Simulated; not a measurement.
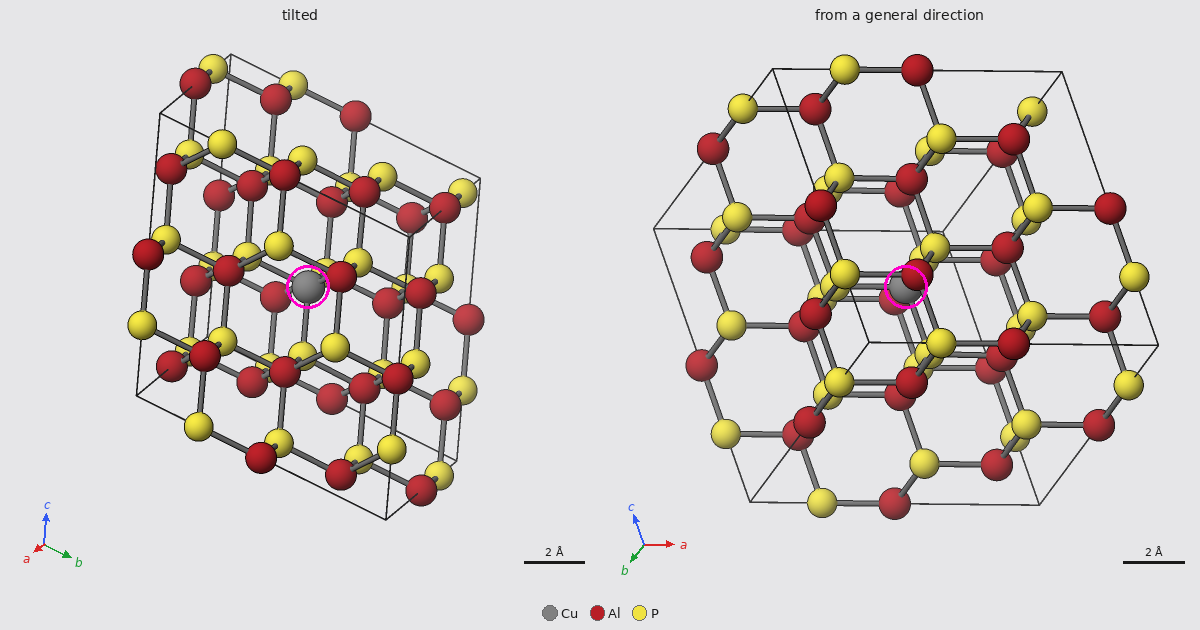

An orthographic ball-and-stick view of the structure, slightly off an axis and from a general direction. Lines trace the edges of the supercell. The host is AlP, in a cell of 32 sites, and the cell is neutral. A ring marks the defect's site.

> Describe the defect.

Copper on an aluminium site (a substitutional impurity). It is bonded to four P in a tetrahedral arrangement at about 2.3 Å.

Computational set-up: DFT PBE, scalar-relativistic, plane waves, PAW, a 420 eV plane-wave basis, a 2×2×2 mesh of k-points, Gaussian smearing of 0.01 eV, collinear spins.

> Does the cell have a net magnetic moment?

Yes, a net moment of 2.0 μB per cell in this solution.

The atoms were relaxed in the host's cell with DFT PBE, scalar-relativistic, plane waves, PAW.

Timing: the PBE relaxation behind this (32 atoms in its input) needed 26 s of wall time on 4 threads of Intel Xeon Platinum 8488C (Sapphire Rapids), with a peak memory of 1.7 GiB. The machine was shared, and the program was a development build.
